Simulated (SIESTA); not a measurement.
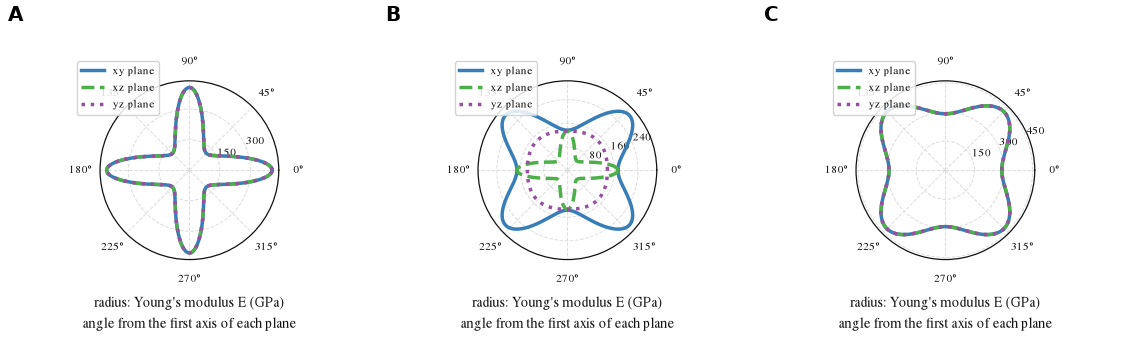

Each panel shows the Young's modulus as a function of direction in the xy, xz and yz planes for one of these solids: GaN, Fm-3m (No. 225), 9.6 Å³/atom; HfB, Fm-3m (No. 225), 13.8 Å³/atom; TiSi, Cmmm (No. 65), 14.2 Å³/atom.

How it was computed, with SIESTA 5.4.2: DFT in numerical atomic orbitals with pseudopotentials, no spin polarisation; elastic constants in Voigt order on the axes of the given cell. Level: PBEsol.

Which panel belongs to which solid?

Answer. A is HfB (E along x, y, z: 407, 407, 407 GPa); B is TiSi (E along x, y, z: 172, 136, 133 GPa); C is GaN (E along x, y, z: 291, 291, 291 GPa).

For GaN, limits of the calculation: mulliken charges of long orbitals.

For HfB, limits of the calculation: mulliken charges of long orbitals; short basis over semicore shells.

For TiSi, limits of the calculation: mulliken charges of long orbitals.

Time and hardware: 3 timed runs behind this (PBEsol elastic-constant; inputs of 2 atoms) took 11 to 16 min of wall time each, on one thread of AMD EPYC 9R45 (Zen 5) or Intel Xeon Platinum 8488C (Sapphire Rapids). The hosts were shared with other jobs.
